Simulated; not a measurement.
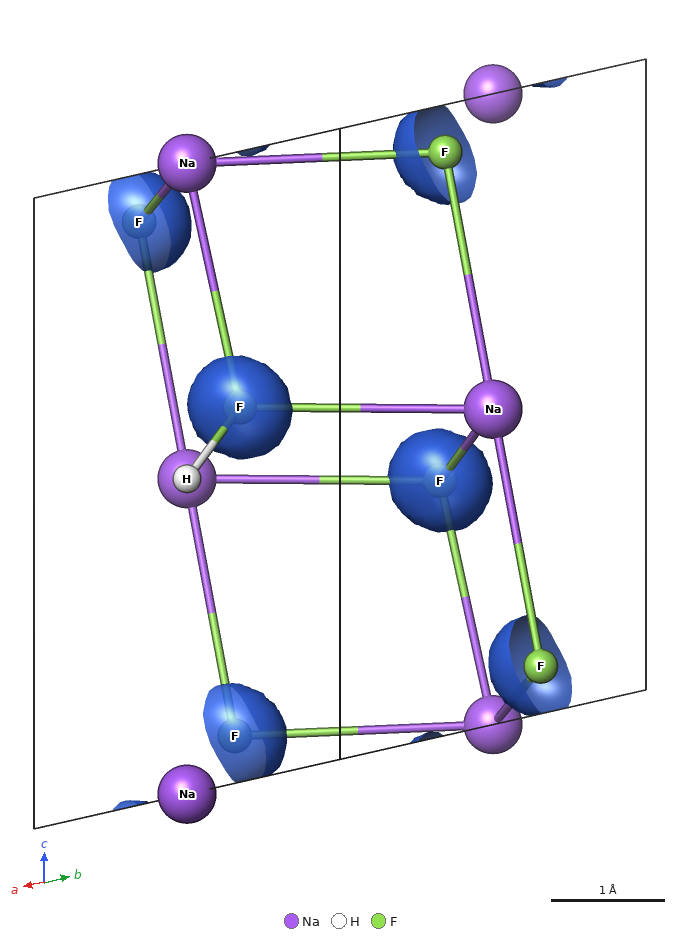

Figure. Na₂HF₄. Density of the Kohn–Sham states from −2.3 to 0.0 eV about the valence-band maximum (the whole upper valence band), scaled to one electron a cell: blue surface at 0.15 1/Å³, in the conventional cell seen along [110].

Space group P2/m; spin-polarised. Net moment 1.0 μB in the 7-atom cell of the calculation; not all magnetic orders were tried. The cell comes from a database of computed structures, not from a measurement.

Theory: DFT r2SCAN, scalar-relativistic, plane waves, PAW.

The plotted fields are those of the smooth pseudo-waves, so they aren't physical inside the PAW spheres.

### What is the character of these states?

Projected on a minimal set of atomic orbitals (Löwdin), they are F 2p (over 95 %).
- In space (atomic cells sized by Bader volumes) the density divides as F over 95 %, Na little and H little.
- The group holds 20 electrons when full, in the cell of the calculation (7 atoms).
- Up and down spins contribute about equally.
- Little of the density lies between the atoms' surroundings.

Cost of the run: 20 s on 2 threads of Intel(R) Xeon(R) Platinum 8259CL CPU @ 2.50GHz (Skylake/Cascade Lake), with other jobs on the host, peak memory 0.91 GiB.
